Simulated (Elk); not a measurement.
**A series of single points on GaP**

System: GaP (P6₃mc, 4 atoms in the cell).
Method: Kohn-Sham DFT of a periodic cell, PBEsol, APW+lo converged, no spin polarisation (Elk 11.2.3 (patched build)).

The 7 runs differ only in the geometry, by an even scaling of the cell at fixed fractional positions. The structure derives from a Materials Project entry.

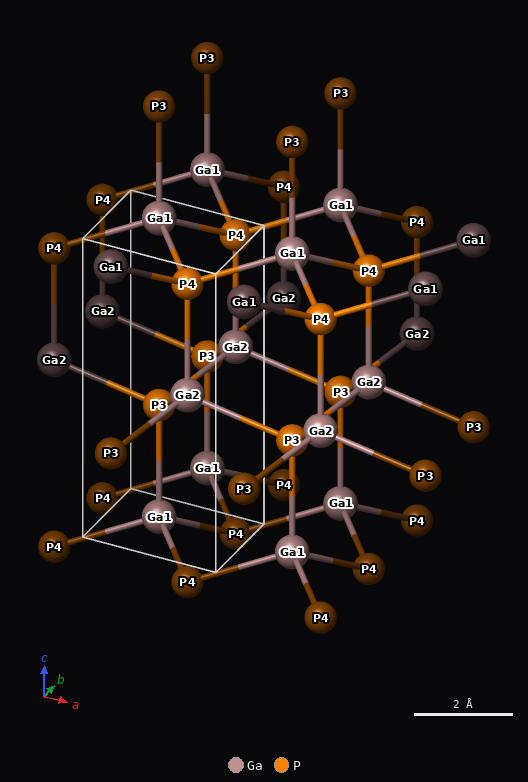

Figure 1. The structure of run 4 (ball-and-stick view of the cell of the calculation, repeated 2 × 2 × 1, seen slightly off an axis; neighbours outside the cell are drawn fainter; atoms are numbered from 1 in the order of the input). An atom can appear more than once, as a periodic image.

**Input (elk.in) of run 4**
```
tasks
  0

xctype
  22

rgkmax
  10.0

gmaxvr
  20.0

lmaxapw
  10

lmaxo
  10

nrmtscf
  1.5

nxlo
  2

lorbcnd
  .true.

nempty
  8

epspot
  1e-06

epsengy
  1e-05

maxscl
  120

stype
  3

swidth
  0.001837466

tforce
  .true.

sppath
  './'

avec
  7.25979653970 0.00000000000 0.00000000000
  -3.62989826985 6.28716822976 0.00000000000
  0.00000000000 0.00000000000 11.96750842538

atoms
  2
  'Ga.in'
  2
  0.3333333333 0.6666666667 0.0000544900   0.000 0.000 0.000
  0.6666666667 0.3333333333 0.5000544900   0.000 0.000 0.000
  'P.in'
  2
  0.3333333333 0.6666666667 0.3739455100   0.000 0.000 0.000
  0.6666666667 0.3333333333 0.8739455100   0.000 0.000 0.000

ngridk
  8 8 4
```

**Species file Ga.in of run 4**
```
 'Ga'                                       : spsymb
 'gallium'                                  : spname
  -31.0000                                  : spzn
   127097.2539                              : spmass
  0.359211E-06    2.1700    55.5610    500    : rminsp, rmt, rmaxsp, nrmt
  11                                        : nstsp
   1   0   1   2.00000  T                   : nsp, lsp, ksp, occsp, spcore
   2   0   1   2.00000  T
   2   1   1   2.00000  T
   2   1   2   4.00000  T
   3   0   1   2.00000  T
   3   1   1   2.00000  T
   3   1   2   4.00000  T
   3   2   2   4.00000  F
   3   2   3   6.00000  F
   4   0   1   2.00000  F
   4   1   1   1.00000  F
   1                                        : apword
    0.1500   0  F                           : apwe0, apwdm, apwve
   0                                        : nlx
   4                                        : nlorb
   0   2                                    : lorbl, lorbord
    0.1500   0  F                           : lorbe0, lorbdm, lorbve
    0.1500   1  F
   1   2                                    : lorbl, lorbord
    0.1500   0  F                           : lorbe0, lorbdm, lorbve
    0.1500   1  F
   2   2                                    : lorbl, lorbord
    0.1500   0  F                           : lorbe0, lorbdm, lorbve
    0.1500   1  F
   2   2                                    : lorbl, lorbord
    0.1500   0  F                           : lorbe0, lorbdm, lorbve
   -0.7036   0  T
```

**Species file P.in of run 4**
```
 'P'                                        : spsymb
 'phosphorus'                               : spname
  -15.0000                                  : spzn
   56461.71230                              : spmass
  0.516398E-06    1.9900    39.7177    400    : rminsp, rmt, rmaxsp, nrmt
   7                                        : nstsp
   1   0   1   2.00000  T                   : nsp, lsp, ksp, occsp, spcore
   2   0   1   2.00000  T
   2   1   1   2.00000  T
   2   1   2   4.00000  T
   3   0   1   2.00000  F
   3   1   1   1.00000  F
   3   1   2   2.00000  F
   1                                        : apword
    0.1500   0  F                           : apwe0, apwdm, apwve
   0                                        : nlx
  4    : nlorb
   0   2                                    : lorbl, lorbord
    0.1500   0  F                           : lorbe0, lorbdm, lorbve
    0.1500   1  F
   1   2                                    : lorbl, lorbord
    0.1500   0  F                           : lorbe0, lorbdm, lorbve
    0.1500   1  F
   0   2                                    : lorbl, lorbord
    0.1500   0  F                           : lorbe0, lorbdm, lorbve
   -0.5151   0  T
   2   2
    0.3000   0  F
    0.3000   1  F
```

Command:
```bash
OMP_NUM_THREADS=8 elk
```

Run 6 differs from it as follows:
```diff
-  7.25979653970 0.00000000000 0.00000000000
-  -3.62989826985 6.28716822976 0.00000000000
-  0.00000000000 0.00000000000 11.96750842538
+  7.35533113408 0.00000000000 0.00000000000
+  -3.67766556704 6.36990361537 0.00000000000
+  0.00000000000 0.00000000000 12.12499370154
```

**Results, with one run withheld**

| run | volume per atom (Å³) | free energy per atom, from the lowest run given (meV) | gap on the mesh (eV) |
| --- | --- | --- | --- |
| 1 | 19.022 | 16.71 | 1.31 |
| 2 | 19.427 | 6.14 | 1.35 |
| 3 | 19.831 | 0.74 | 1.32 |
| 4 | 20.236 | 0.00 | 1.27 |
| 5 | 20.641 | 3.42 | 1.22 |
| 6 | 21.046 | ? | ? |
| 7 | 21.450 | 21.03 | 1.13 |

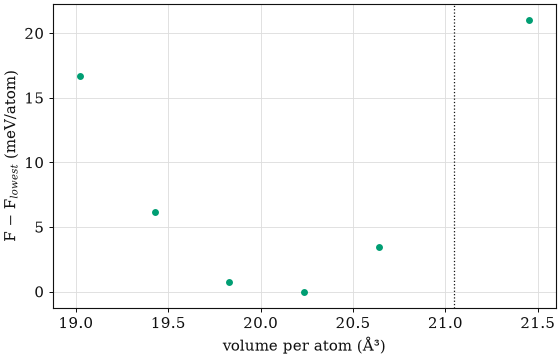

Figure 2. Free energy per atom of the runs given; the dotted line marks run 6.

What should run 6 give?

A cubic polynomial in V^(−2/3) (the Birch–Murnaghan form), fitted to the 6 runs given, misses them by at most 0.01 meV per atom. With x = V^(−2/3) − 0.13538 Å⁻², it reads F = −0.22726 + 151 x + 6.5426e+05 x² + 1.1179e+06 x³ (meV per atom). At run 6 it gives 10.57 meV per atom, and the run itself gives 10.56. The fit has its minimum at 20.101 Å³ per atom, where V d²F/dV² gives 84.8 GPa. Cell shape and fractional positions are held, so this is the stiffness under even scaling; the relaxed bulk modulus wasn't computed. The gap on the mesh lies between 1.13 eV (run 7) and 1.35 eV (run 2); run 6 has 1.18 eV. These are gaps of this functional on this mesh, which can miss the band edges; they aren't the measured gap.

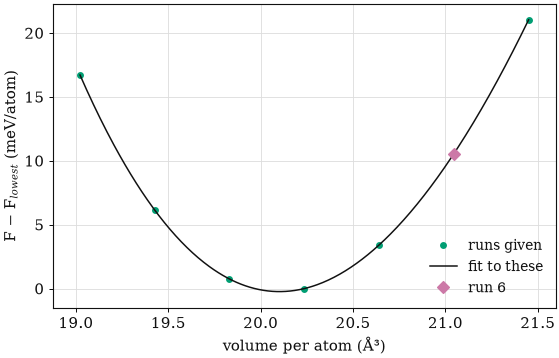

Figure 3. The fit and the withheld run.

**End of the output (run 6)**
```
[...]

┌──────────────────────────────┐
│ Self-consistent loop stopped │
└──────────────────────────────┘

Warning : core states of species 1 leak from the muffin-tin :   0.2525137639E-02

Warning : core states of species 2 leak from the muffin-tin :   0.1074238498E-02

Wrote STATE.OUT

Warning : forces can be off the total's slope at a low rgkmax or by a GGA

Forces :
 species :    1 (Ga)
  atom :    1
   Hellmann-Feynman          :    -0.00000000    0.00000000   -0.01709539
   IBS                       :     0.00000000   -0.00000000    0.01681969
   total force               :    -0.00000000    0.00000000   -0.00027570
   total magnitude           :     0.00027570
  atom :    2
   Hellmann-Feynman          :     0.00000000   -0.00000000   -0.01709539
   IBS                       :     0.00000000    0.00000000    0.01681969
   total force               :     0.00000000   -0.00000000   -0.00027570
   total magnitude           :     0.00027570
 species :    2 (P)
  atom :    1
   Hellmann-Feynman          :     0.00000000    0.00000000   -0.00164743
   IBS                       :    -0.00000000   -0.00000000    0.00192313
   total force               :    -0.00000000   -0.00000000    0.00027570
   total magnitude           :     0.00027570
  atom :    2
   Hellmann-Feynman          :    -0.00000000   -0.00000000   -0.00164743
   IBS                       :     0.00000000    0.00000000    0.00192313
   total force               :     0.00000000   -0.00000000    0.00027570
   total magnitude           :     0.00027570
```

The program warns: core states of species 1 leak from the muffin-tin; core states of species 2 leak from the muffin-tin; forces can be off the total's slope: 2 to 8 per cent in diamond at rgkmax 7 and under, 4e-4 Ha/bohr in iron by PBE: check them with a larger rgkmax.

Time and hardware: 7 timed runs behind this (PBEsol equation of state; inputs of 4 atoms) took 6.5 to 7.4 min of wall time each (median 7.1 min), on 8 threads of Arm Neoverse V1. The hosts were shared, so the times are rough.
